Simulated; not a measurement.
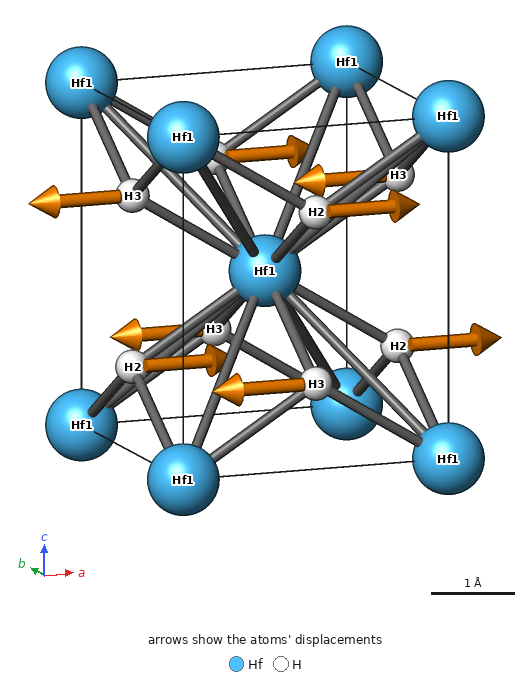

Normal modes of crystalline HfH2, space group I4/mmm (No. 139), at the zone centre. The optical levels lie at 1107 (×2), 1165, 1279 (×2), 1384 cm⁻¹. One mode is drawn. The orange arrows are the displacements of the atoms (eigenvector over the root of the mass), of arbitrary overall length and sign. Style: ball-and-stick. Shown: the conventional cell (2 times the calculation's cell), slightly off an axis. Lengths and directions refer to the drawn axes.

All numbers below come from DFT LDA, scalar-relativistic, plane waves, PAW. Set-up: plane-wave cutoff 420 eV; k-point mesh 18 × 18 × 18; occupations fermi dirac; smearing width 0.15 eV; no spin polarisation.

The frequencies depend somewhat on the k-mesh and the smearing.

To which level does it belong?

Answer. The level at 1279 cm⁻¹. This is the E_g mode (doubly degenerate; one member of the set is drawn), optical level 3 of 4, counted from below, Raman-active by symmetry. The Hf atoms stay at rest; atoms of one kind move against one another, with no net shift of their sublattice; it stretches short H–Hf bonds (2.02 Å).

Timing: a run of the LDA phonon calculation behind this took 3.2 min (wall time) on one thread of Arm Neoverse V1, with a peak memory of 1.4 GiB. Command: `dft run input.yaml --threads 1 --pin off --max-ram 3072MiB --backend cpu --events-out ev --progress --plain --runs-dir out`. The host was shared, and the program was a development build.
